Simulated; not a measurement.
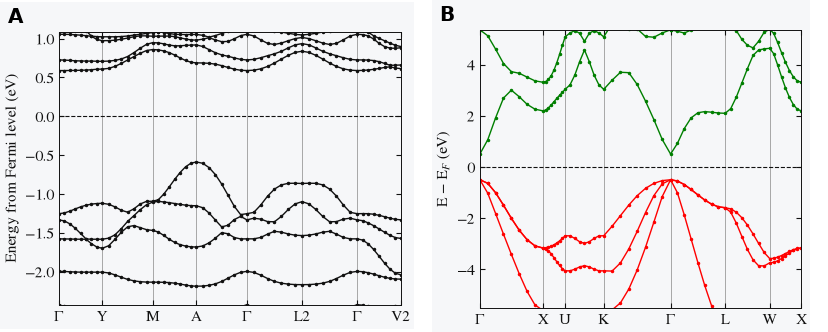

Two computed band structures (energies from the Fermi level, put mid-gap where there is a gap).

**Match each plot to its system.**
1. RbFeS₂, space group C2/c, 8 atoms in the cell, a database entry, rescaled; r2SCAN, the program
2. CdSe, space group F-43m (No. 216), 2 atoms in the cell, a structure borrowed from another compound; PBE, the program

A is 1 (RbFeS₂: gap 1.2 eV, path Γ–Y–M–A–Γ–L2–Γ–V2); B is 2 (CdSe: gap 1.0 eV, path Γ–X–U–K–Γ–L–W–X).

Run times: of two timed runs behind this (inputs of 2 to 8 atoms), the shorter needed 23 s of wall time and the longer 5.9 min, on one thread (processor not recorded). The program was a development build.
